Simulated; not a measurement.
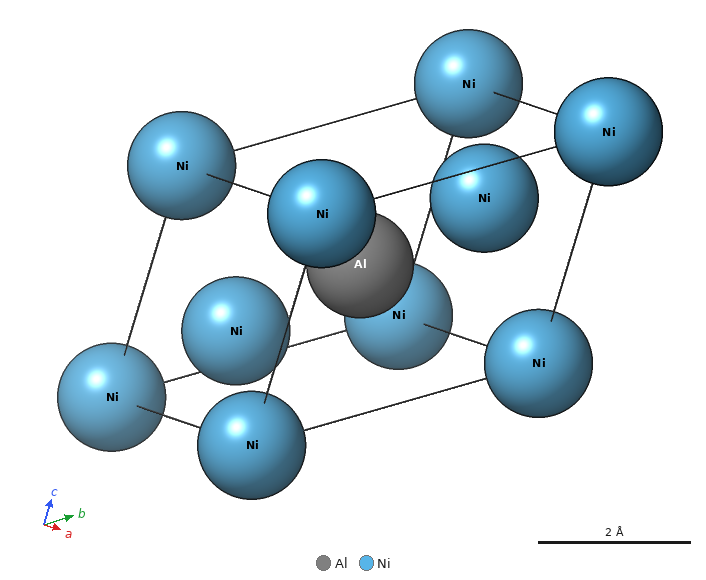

The crystal in a spheres-only representation, seen slightly off an axis. The edges of the simulation cell are marked.

```yaml
crystal:
  lattice:
    - [0.00000, 2.80189, 2.80189]
    - [2.80189, 0.00000, 2.80189]
    - [2.80189, 2.80189, 0.00000]
  atoms:
    - { symbol: Al, position: [0.50000, 0.50000, 0.50000] }
    - { symbol: Ni, position: [0.25000, 0.25000, 0.25000] }
    - { symbol: Ni, position: [0.00000, 0.00000, 0.00000] }
    - { symbol: Ni, position: [0.75000, 0.75000, 0.75000] }
```

Theory: DFT r2SCAN, scalar-relativistic, plane waves, PAW. Numerical settings: a basis cut at 500 eV, a 14×14×14 k-point grid, Gaussian smearing of 0.1 eV, no spin polarisation (a spin-restricted run, not always the ground state).

### What charge does Bader's analysis assign to each element?

Al +1.94 e; Ni -0.87 to -0.20 e.

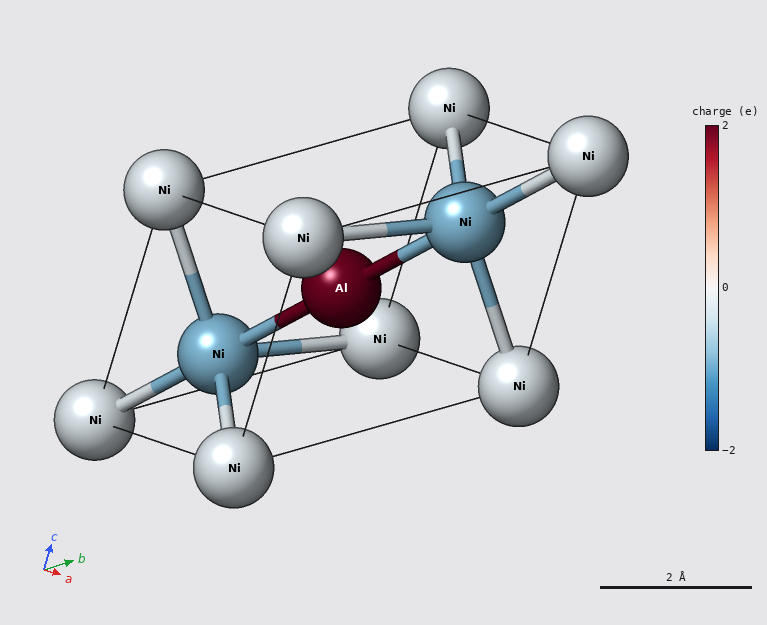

The atoms coloured by those charges.

The model was built from a structure listed in the Materials Project. Earlier steps of the study may have refined or changed the cell and positions. It was run through an electronic-structure code as a DFT input.

Timing: a run of the calculation behind this (4 atoms in its input, 2 SCF iterations) took 98 s on one thread of Intel Xeon at 2.7 GHz, with a peak memory of 0.69 GiB. The command was `dft run input.yaml --threads 1 --pin off --max-ram 2560MiB --backend cpu --events-out ev --progress --plain --runs-dir out`. The host was shared with other jobs. The program was a development build.
